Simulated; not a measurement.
Input file:

```
crystal:
  lattice:
    - [0.0, 2.794829947, 2.794829947]
    - [2.794829947, 0.0, 2.794829947]
    - [2.794829947, 2.794829947, 0.0]
  atoms:
    - { symbol: S, position: [0.25, 0.25, 0.25] }
    - { symbol: Mg, position: [0.0, 0.0, 0.0] }
hamiltonian:
  xc: pbe0
  pseudopotentials: { kind: paw }
kpoints:
  mp_grid: { grid: [6, 6, 6] }
scf:
  occupations: { method: fermi_dirac, width: 0.05 }
output:
  forces: true
  stress: true
  eigenvalues: true
  write_density: true
  write_potential: true
  elf: true
  volumetric_format: npy
```

Below, planes, directions and counts refer to the conventional cell (a = 5.59 Å, b = 5.59 Å, c = 5.59 Å, α = 90.00°, β = 90.00°, γ = 90.00°).

Space group F-43m; a cell that goes back to a database of computed crystals (as listed there, or changed since), not necessarily the ambient phase; computed pressure about 2 GPa in this cell.

Theory: Kohn-Sham DFT of a periodic cell, PBE0, built-in PAW.

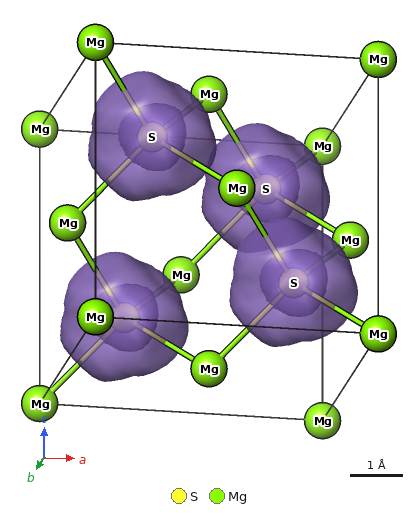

MgS. Isosurface of the electron localisation function at 0.8 (purple), seen at an oblique angle. Core shells and regions of very low density are left out. Sticks mark near contacts.

Core electrons are frozen (PAW), and the valence fields are smoothed inside the atomic spheres.

**Describe the localisation domains.**

The ELF exceeds this value in four regions wrapped around S (the valence shell of each), counted in one cell of 8 atoms. Regions shared between cells count once. Along the contacts the grid gives the following. Mg–S (2.42 Å): the ELF peaks at about 0.90 in the valence shell of S, 0.9 Å from its nucleus, and falls to about 0.05 next to Mg: a closed-shell, largely ionic contact.

**Does the calculation give a band gap?**

It is gapped, with a Kohn–Sham gap of 5.4 eV on the k-point mesh, an upper bound to the gap of this method.

The PBE0 single point behind this (2 atoms in its input) took 20 s of wall time on one NVIDIA H100 GPU, with 2 threads of AMD EPYC 7R13 (Zen 3). The host was shared, so the time is rough. The program was a development build.
